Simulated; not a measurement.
System: MoS₂, space group P-3m1 (No. 164).

Starting cell:
```
CELL_PARAMETERS angstrom
3.14118 0.00000 0.00000
-1.57059 2.72035 0.00000
0.00000 0.00000 6.12471
ATOMIC_POSITIONS crystal
Mo 0.00000 0.00000 0.50000
S 0.33333 0.66667 0.24106
S 0.66667 0.33333 0.75894
```

How it was computed, with an electronic-structure code: deformation of a crystal at fixed volume, lengths along the axis scaled against those across it, fractional coordinates fixed, by plane-wave density functional theory with PAW datasets, free energies less that of the undisturbed cell, pressure positive in compression; scalar-relativistic. Level: PBEsol, no spin polarisation.

wave cutoff 420 eV; k mesh 18×18×10; occupations Gaussian; smearing width 0.15 eV; k shift (0, 0, 0) (mesh steps); start relaxed; path axial; axis direction (0, 0, 1) (Cartesian unit vector).

Predict the energy change and pressure against relative axial ratio. The relative axial ratio takes the values 0.85, 0.92, 0.96, 1.00, 1.10, 1.20.

The energy change is 68 meV/atom at relative axial ratio 0.85 and 145 meV/atom at 1.20; the lowest computed point is at relative axial ratio 1.00 (0 meV/atom), and no other minimum shows. The pressure falls from 1.511 GPa at relative axial ratio 0.85 to −2.476 GPa at 1.20, and changes sign near 1.00.

```csv
axial ratio relative to the start,energy change (meV/atom),pressure (GPa)
0.85,68,1.511
0.92,18,1.091
0.96,4,0.641
1.00,0,0.039
1.10,33,-1.543
1.20,145,-2.476
```

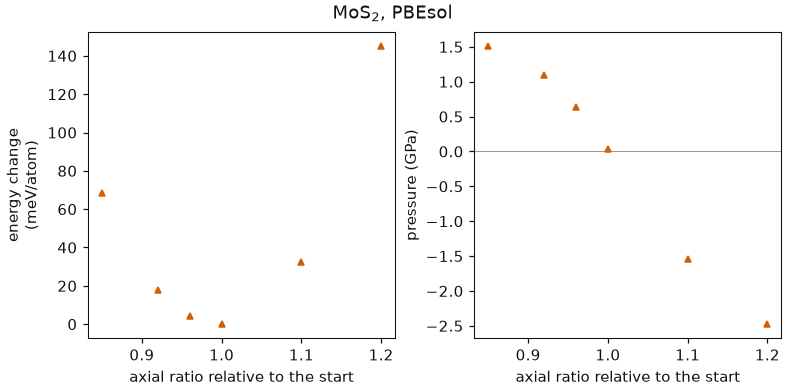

Limits of the calculation: the atomic fractions, and in a volume scan the shape, are frozen while scaling, which makes layered, chain and framework solids too stiff.

Cost: 6 of the runs behind this (PBEsol single point; inputs of 3 atoms) took 13 to 15 s of wall time each (median 14 s), on one thread of Arm Neoverse V1. Launch command: `dft run input.yaml --threads 1 --pin off --max-ram 2560MiB --backend cpu --events-out ev --progress --plain --runs-dir out`. The hosts were shared, and the program was a development build.
